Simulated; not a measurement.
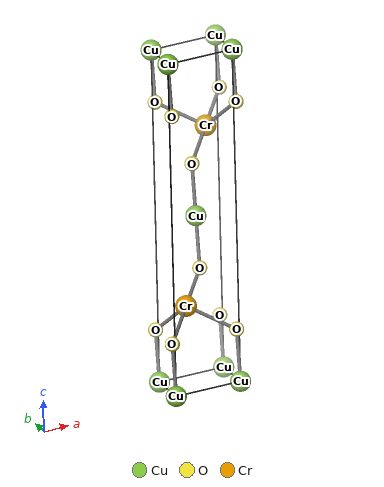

A ball-and-stick rendering, viewed slightly off an axis. The cell (the run's own, in a reduced setting) is outlined; an atom on or near a face, edge or corner is repeated at each equivalent position.

```cif
data_structure
_symmetry_space_group_name_H-M 'P 1'
_symmetry_Int_Tables_number 1
_cell_length_a 3.0065
_cell_length_b 3.0065
_cell_length_c 11.6569
_cell_angle_alpha 82.591
_cell_angle_beta 82.591
_cell_angle_gamma 60.000
_cell_volume 90.23
loop_
_atom_site_label
_atom_site_type_symbol
_atom_site_fract_x
_atom_site_fract_y
_atom_site_fract_z
_atom_site_occupancy
Cu1 Cu 0.00000 0.00000 0.00000 1
Cu2 Cu 0.50000 0.50000 0.50000 1
O1 O 0.94604 0.94604 0.16188 1
O2 O 0.44604 0.44604 0.66188 1
O3 O 0.55396 0.55396 0.33812 1
O4 O 0.05396 0.05396 0.83812 1
Cr1 Cr 0.75000 0.75000 0.75000 1
Cr2 Cr 0.25000 0.25000 0.25000 1
```

Level of theory and settings: DFT, PAW plane waves, PBE+U, a cutoff energy of 420 eV, k-points about 0.35 Å⁻¹ apart, Gaussian smearing of 0.16 eV, U_eff = 5.13 eV on Cr d, U_eff = 2.87 eV on Cu d, collinear spins.

Give the magnetic order and the moments.

Answer. In the lowest state found: ferromagnetic (within this cell). Site moments: 2 Cr +2.6 μB. The net spin moment of the whole cell is 6.0 μB, including what lies between the atoms and on sites without an arrow.

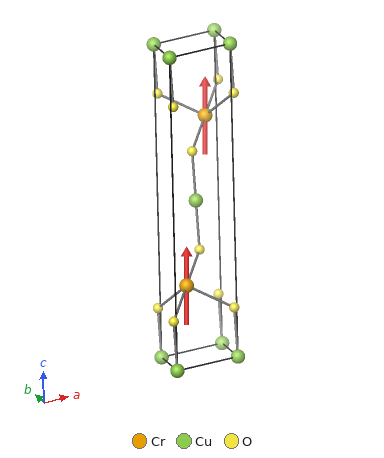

Arrows are the site magnetic moments above 0.25 μB (those induced on non-metal atoms are left out); longer means larger, and red and blue are up and down (without spin-orbit coupling the axis itself is arbitrary).

About the cell: it is a structure as deposited in the Crystallography Open Database, scaled to 103.4 % of the listed volume, and it is unrelaxed. The program was used for an electronic-structure calculation on it.

At this level of theory the cell isn't at rest (compressed, at 4 GPa), so its distances can differ from those at equilibrium, the more so the softer the solid, and its magnetic state may change on relaxation.

Run time: the run behind this (8 atoms in its input) took 2 min of wall time on one thread (processor not recorded). The program was a development build.
